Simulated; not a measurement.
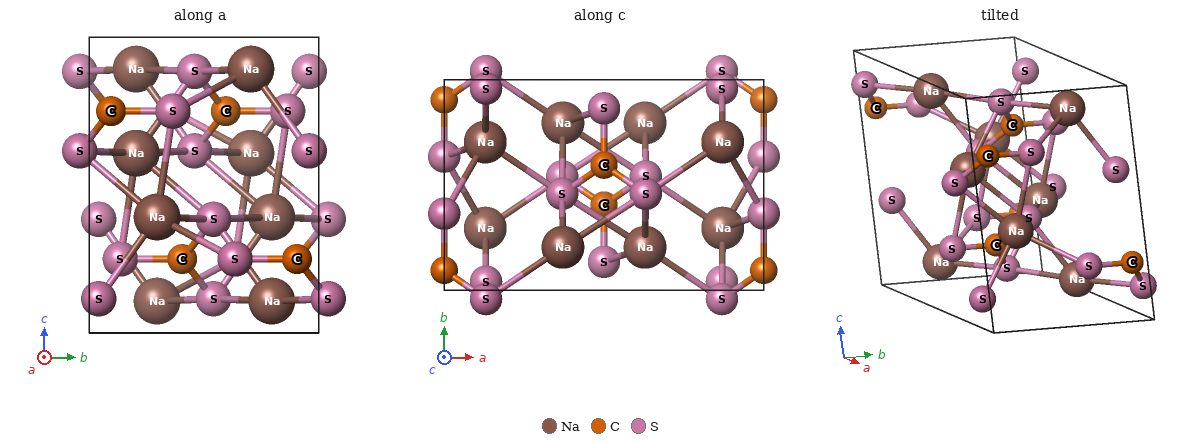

Ball-and-stick representation of a periodic structure, projected along the a axis, along the c axis and slightly off an axis. The edges of the conventional unit cell are marked.

Cell dimensions are a = 10.16 Å, b = 6.40 Å, c = 8.63 Å, α = 90.00°, β = 107.22°, γ = 90.00°.

Q: Find the formula by counting the atoms in the cell.

A: Na₂CS₃. The cell holds 8 Na, 4 C, 12 S, counting shared atoms by their share.

Q: To which lattice type does it belong?

A: Base-centred monoclinic.

Q: What lies around S?

A: Each S has four Na and one C (about 2.9 to 3.1 Å to Na, 1.7 Å to C).

It goes back to a structure listed in the Materials Project. The atoms were relaxed in a fixed cell with the program, DFT, r2SCAN, plane-wave PAW, scalar-relativistic.

The run behind this (12 atoms in its input) took 57 s of wall time on 4 threads of Arm Neoverse V1. The host was shared, and the program was a development build.
